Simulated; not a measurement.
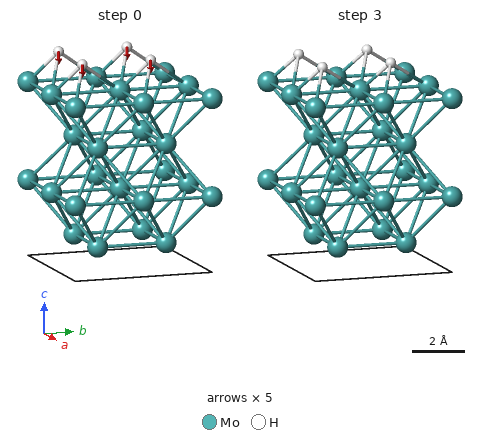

The structure of a slab of composition Mo4H (cut from the Fm-3m phase) before (left) and after (right) a constrained relaxation, at one scale. The red arrows give the displacements, magnified 5 times.

The picture is a ball-and-stick view of the 2 × 2 repeat of the cell, outlined in the plane, without the vacuum, seen slightly off an axis.

Case: H over the place (1/3, 1/3) of the surface cell, its height relaxed. The slab is the (1 0 0) face of Mo with H on it. 4 atoms are held fixed.

Computed with DFT PBEsol, scalar-relativistic, plane waves, PAW.

The input:
```yaml
crystal:
  lattice:
    - [2.8007049267, 0.0, 0.0]
    - [0.0, 2.8007049267, 0.0]
    - [0.0, 0.0, 24.9411923373]
  atoms:
    - { symbol: Mo, position: [0.5, 0.5, 0.34080167] }
    - { symbol: Mo, position: [0.0, 0.0, 0.4202043472] }
    - { symbol: Mo, position: [0.5, 0.5, 0.4974210122] }
    - { symbol: Mo, position: [0.0, 0.0, 0.5751683665] }
    - { symbol: H, position: [0.3333333333, 0.3333333333, 0.6272909749] }
basis:
  ecutwfc: 420
kpoints:
  mp_grid: { grid: [10, 10, 1] }
hamiltonian:
  xc: pbesol
scf:
  occupations: { method: gaussian, width: 0.1 }
output:
  forces: true
  eigenvalues: true
relax:
  adjacent_minimum: "off"
  f_tol: 0.02
  max_steps: 25
  constraints: [{ sites: [0, 1, 2, 3] }, { site: 4, fix: xy }]
efield:
  axis: 3
  dipole_correction: true
```

Describe what moved and what it gained.

Answer. The largest move is that of H5, 0.11 Å along the normal (−c). Mo stays in place. The cell doesn't change. Among the contacts that change: Mo4–H5 1.853 → 1.779 Å, Mo4–H5 (another image) 2.459 → 2.404 Å. Over 3 geometry steps the energy falls by 28.3 meV per cell of the calculation. Largest force component left free by the constraints: 0.51 eV/Å at the start, 0.00037 eV/Å at the end.

Limits of the set-up: the periodic images lie only 2.8 Å apart, so the values are limited by the cell's size.

Time and hardware: the PBEsol relaxation behind this (5 atoms in its input) needed 69 s of wall time on one thread (processor not recorded). The program was a development build.
